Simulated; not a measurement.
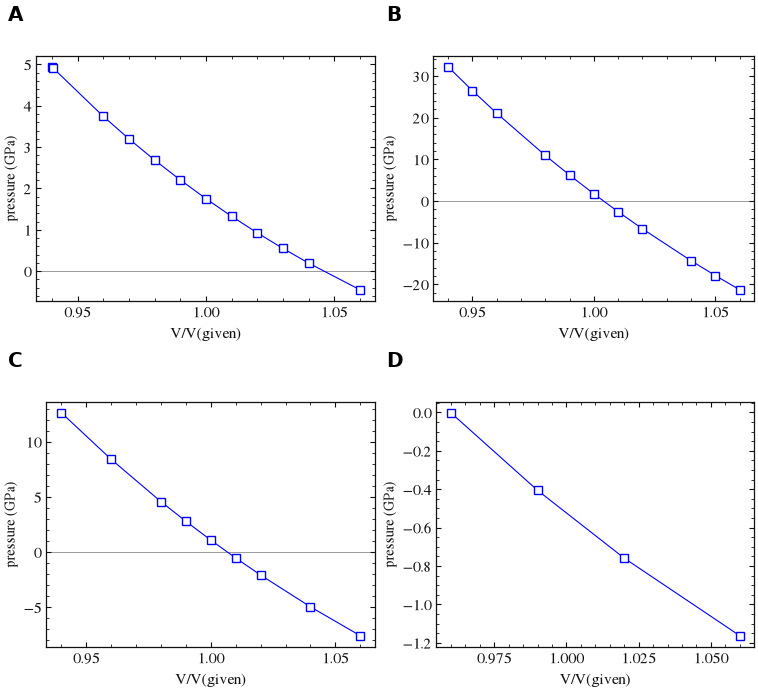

Each panel shows the pressure against V/V(given) for one of these solids: AgI, Fm-3m (No. 225), 27.9 Å³/atom; BP, F-43m (No. 216), 11.7 Å³/atom; C, Fd-3m (No. 227), 5.7 Å³/atom; Li, R-3m (No. 166), 21.1 Å³/atom.

Computed with an electronic-structure code: periodic Kohn-Sham DFT of a crystal at fixed atoms, scaled to the stated factor times the given cell; pressure positive in compression, energy less spherical unpolarised free atoms. Level: PBE.

> Which panel belongs to which solid?

A is AgI (pressure from −0.450 GPa to 4.942 GPa); B is C (pressure from −21.3 GPa to 32.2 GPa); C is BP (pressure from −7.6 GPa to 12.6 GPa); D is Li (pressure from −1.163 GPa to −0.002 GPa).

For AgI, limits of the calculation: no spin-orbit coupling on heavy atoms.

For Li, limits of the calculation: no gap: field gradients move with the k mesh; the volumes run don't bracket the minimum of the energy, so any equilibrium value is extrapolated; the atomic fractions, and in a volume scan the shape, are frozen while scaling, which makes layered, chain and framework solids too stiff.

Run times: 36 timed runs behind this (inputs of 2 to 3 atoms) took 3.7 to 18 s of wall time each (median 7.3 s), on one thread of Arm Neoverse V1 or Intel Xeon Platinum 8488C (Sapphire Rapids). The hosts were shared, and the program was a development build.
